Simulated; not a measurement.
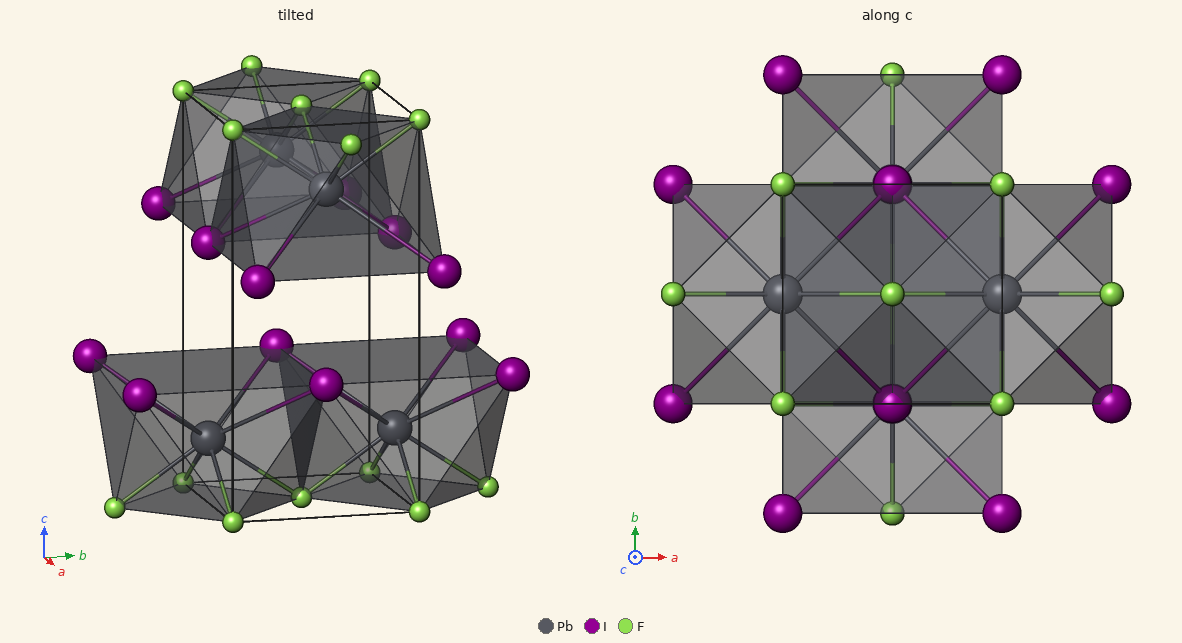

We look at a polyhedral model of the crystal slightly off an axis and along the c axis. The edges of the conventional unit cell are marked. A few atoms beyond the faces are included. Cell: a = 4.21 Å, b = 4.21 Å, c = 8.74 Å, α = 90.00°, β = 90.00°, γ = 90.00°.

Where the cell comes from: a measured structure from the Crystallography Open Database, scaled to 98.0 % of the listed volume. No relaxation was applied. The program was used for an electronic-structure calculation on it.

Question: Summary of the structure:

Answer: The solid is PbIF. It takes space group P4/nmm (No. 129) on a primitive tetragonal lattice. The arrangement is known as PbFCl type. Cell content 2 Pb, 2 I, 2 F; Z = 2. Pb bonds to four I and four F (about 3.3 Å to I, 2.5 Å to F). Each I atom has four Pb at about 3.3 Å around it. The neighbours of F are four Pb in a tetrahedral arrangement at about 2.5 Å. The contacts within bonding distance build PbIF layers parallel to (001).

The calculation used DFT, PAW plane waves, PBE, with plane-wave cutoff 420 eV, k-grid 6×6×3, Fermi-Dirac smearing of 0.029 eV, no spin polarisation.

Question: Predict the gap.

Answer: A semiconductor at this level, with a gap of 1.92 eV on the k-mesh.

Question: Give the Bader charge of each element.

Answer: Pb +1.30 e; I -0.52 e; F -0.78 e.

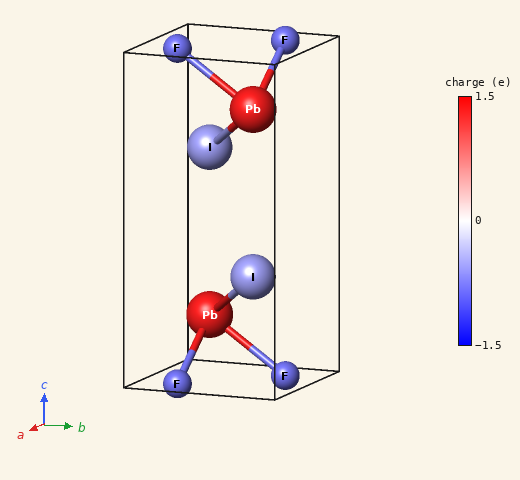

The atoms coloured by those charges. The run's cell of 6 atoms is drawn, so axes and origin can differ from the first picture.

Question: Are forces and stress small enough to call this relaxed?

Answer: No. The largest force is 0.17 eV/Å, on Pb. The pressure is 2.9 GPa, so the cell would expand.

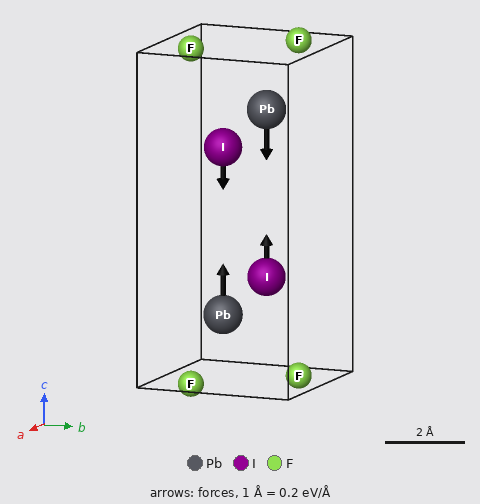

The forces as arrows. The run's cell of 6 atoms is drawn, so axes and origin can differ from the first picture.

Time and hardware: the run behind this (6 atoms in its input) took 34 s (wall time) on one thread (processor not recorded). The program was a development build.
